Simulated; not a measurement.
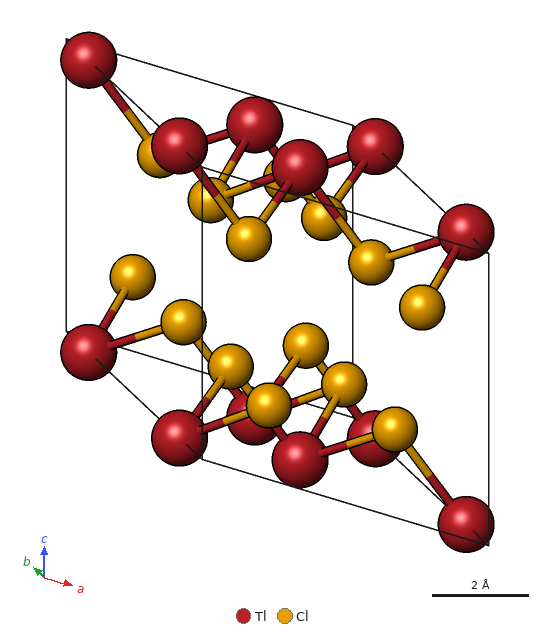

Crystal structure, ball-and-stick style, seen slightly off an axis. One conventional unit cell is outlined, and atoms on its boundary appear in each equivalent place.

Cell dimensions are a = 6.577 Å, b = 11.379 Å, c = 6.293 Å, α = 90.00°, β = 109.98°, γ = 90.00°.

The composition is TlCl3.

Which Bravais lattice does it have?

Answer. Base-centred monoclinic.

What is the Hermann-Mauguin symbol of the space group?

Answer. C2/m (No. 12), with Tl on 4g, Cl on 8j and Cl on 4i.

In how many dimensions do the bonds extend?

Answer. The contacts within bonding distance build TlCl3 layers parallel to (001).

Starting structure: a structure listed in the Materials Project. Earlier steps of the study, as a rule a relaxation of our own, may have changed the cell and positions, so they can lie some per cent off the listed ones. A calculation with the program used it as input.

The PBE0 single point behind this (8 atoms in its input) took 2.8 min of wall time on 4 threads of Arm Neoverse V2, with a peak memory of 4.7 GiB. The host was shared with other jobs. The program was a development build.
